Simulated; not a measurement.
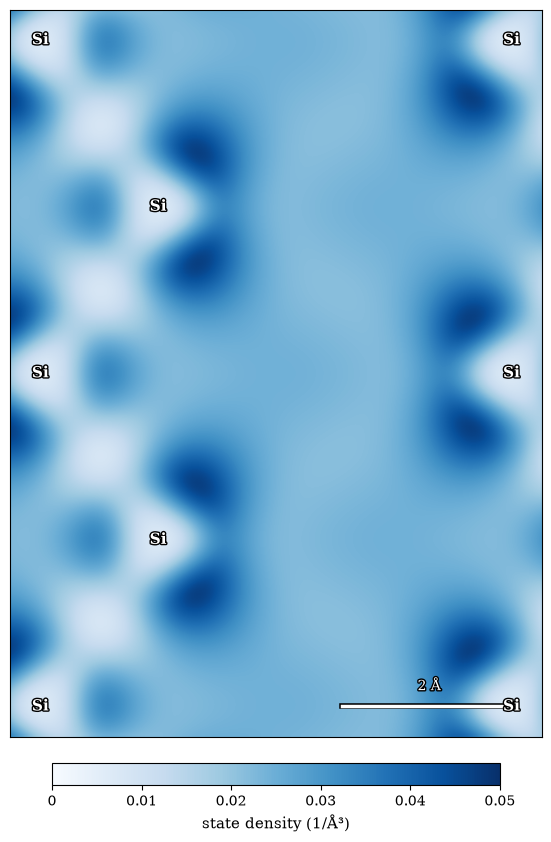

Si. Density of the Kohn–Sham states from +0.6 to +1.2 eV about the valence-band maximum (the bottom of the conduction band), scaled to one electron a cell: a map on the (101) plane of the conventional cell.

Space group Fd-3m; the calculation finds a residual pressure of about 2 GPa at this fixed cell.

Level of theory: DFT PBE, scalar-relativistic, plane waves, PAW.

The plotted fields are those of the smooth pseudo-waves, so they aren't physical inside the PAW spheres.

Question: Describe these states.

Answer: Projected on a minimal set of atomic orbitals (Löwdin), they are Si 3p (65 %) and Si 3s (35 %).

Run time: 1.4 s on 2 threads of Intel(R) Xeon(R) Platinum 8259CL CPU @ 2.50GHz (Skylake/Cascade Lake) (shared host), peak memory 0.36 GiB.
